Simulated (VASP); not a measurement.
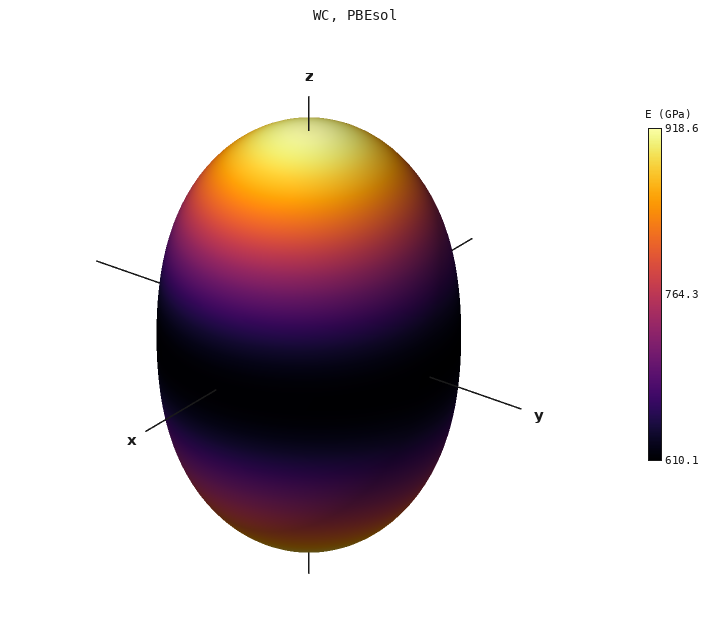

Caption: Young's modulus as a surface whose radius and colour give its value in each direction for WC, space group P-6m2 (No. 187).

The cell shown is the relaxed one, at which the result was read.

Over all directions E runs from 610 to 919 GPa, a ratio of 1.51. E is 610 GPa along x, 610 GPa along y and 919 GPa along z, and 692 GPa along the body diagonal x + y + z. The Hill averages are K = 411 GPa and G = 289 GPa; K/G = 1.42.

Calculation (VASP 6.6.1): plane-wave DFT, no spin polarisation; elastic constants in Voigt order on the axes of the given cell. Level: PBEsol.

- k mesh: 7×7×7
- occupations: Fermi–Dirac
- smearing width: 0.05 eV
- potentials: VASP PAW PBE potentials, recommended
- wave cutoff: 600 eV
- read at: relaxed cell

Starting cell:
```yaml
crystal:
  lattice:
    - [2.90219, 0.00000, 0.00000]
    - [-1.45110, 2.51337, 0.00000]
    - [0.00000, 0.00000, 2.83138]
  atoms:
    - { symbol: W, position: [0.00000, 0.00000, 0.00000] }
    - { symbol: C, position: [0.66667, 0.33333, 0.50000] }
```

Timing: the PBEsol elastic-constant run behind this (2 atoms in its input) took 7.1 min (wall time) on one MPI rank of Intel Xeon Platinum 8375C (Ice Lake). Command: `mpirun -np 1 vasp_std > vasp.out`. The host was shared, so the time is rough.
